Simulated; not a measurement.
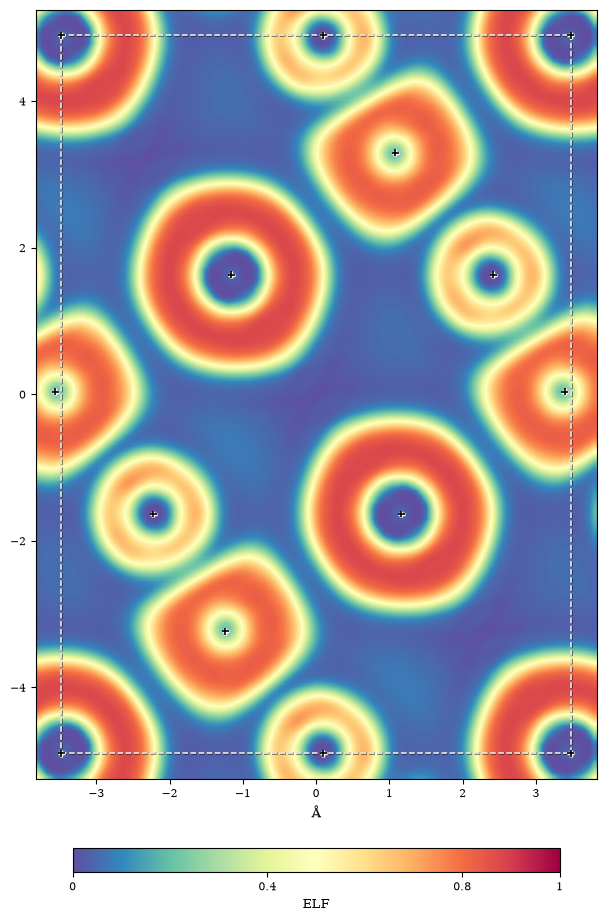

The electron localisation function on a plane through atoms (crosses mark nuclei in the plane).

Method: DFT r2SCAN, scalar-relativistic, plane waves, PAW.

Candidates:
A. HfO2, a = 3.58 Å, b = 3.58 Å, c = 5.36 Å, α = 90.00°, β = 90.00°, γ = 90.00°. Space group I4/mmm; changed on purpose from its base cell (strain +0.0600 x Voigt [1, 0, 0, 0, 0, 0], atoms carried along); computed pressure about −14 GPa in this cell.
B. BaTiO3, a = 5.66 Å, b = 5.66 Å, c = 6.95 Å, α = 90.00°, β = 90.00°, γ = 120.00°. Space group R3m; computed without spin polarisation.
C. TiC, a = 2.67 Å, b = 2.67 Å, c = 5.67 Å, α = 90.00°, β = 90.00°, γ = 90.00°. Space group I4/mmm; computed pressure about 73 GPa in this cell; computed without spin polarisation.

Which candidate gave the map?

Candidate B: BaTiO3 on the (110) plane of the conventional cell, which holds Ba, Ti and O. Ti–O (1.88 Å): the ELF peaks at about 0.80 in the valence shell of O, 0.6 Å from its nucleus, and is about 0.25 at the midpoint; no localised pair shows between them. Ba–O (2.79 Å): the ELF is about 0.10 at the midpoint (a largely ionic contact).

Run times: 3 timed runs behind this (r2SCAN single point; inputs of 2 to 5 atoms) took 11 to 34 s of wall time each, on one thread of Intel Xeon Platinum 8259CL (Skylake/Cascade Lake). The hosts were shared with other jobs. The program was a development build.
